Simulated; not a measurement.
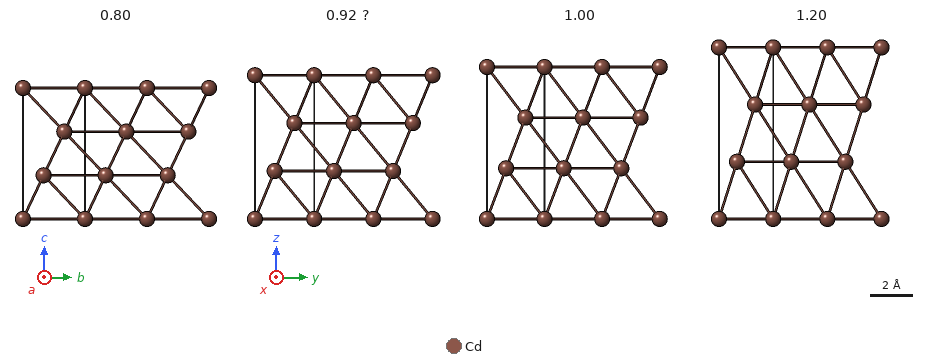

Solid Cd (R-3m): the ratio of the cell's length along z to its lengths across, counted as 1 for the reference, is changed at fixed volume (a c/a path), with the atoms kept at their fractional coordinates. x, y and z are the Cartesian axes of the input. A ball-and-stick model of the conventional cell (3 times the calculation's cell), repeated 3 × 3 × 1 with one cell outlined, seen along the a axis. Lengths and directions refer to the drawn axes.

Method: DFT PBE, scalar-relativistic, plane waves, PAW. Settings: plane-wave cutoff 420 eV; k-point mesh 21 × 21 × 21; occupations gaussian; smearing width 0.15 eV; no spin polarisation. Energies (free energies at the smearing named) are counted from the cell as listed in its source, which wasn't relaxed.

```csv
axial ratio over its reference value,ΔE (meV/atom)
0.80,77.7
0.85,40.6
0.92,?
0.96,−0.2
1.00,0.0
1.05,−0.4
1.10,−0.4
1.20,1.6
```

Q: Fill in the missing row.

A: A straight line between the two neighbours gives 14.6 meV/atom. A cubic through the four nearest rows (0.80, 0.85, 0.96, 1.00) gives, with Lagrange weights, (−0.1400)(77.7) + (0.4655)(40.6) + (0.9545)(−0.2) + (−0.2800)(0.0) = 7.8 meV/atom. The calculation gives 6.4 meV/atom, so the cubic is 1.4 meV/atom too high and the straight line 8.2 meV/atom too high, as the curve bends upwards here.

The whole profile:

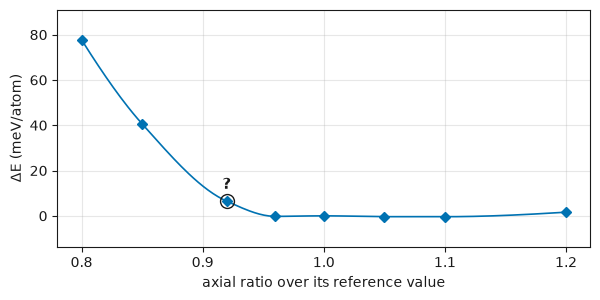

Cost: 8 of the runs behind this (PBE single point) needed 10 to 11 s of wall time each (median 11 s), on one thread (processor not recorded). Launch command: `dft run input.yaml --threads 1 --pin off --max-ram 1228MiB --backend cpu --events-out ev --progress --plain --runs-dir out`. The program was a development build.
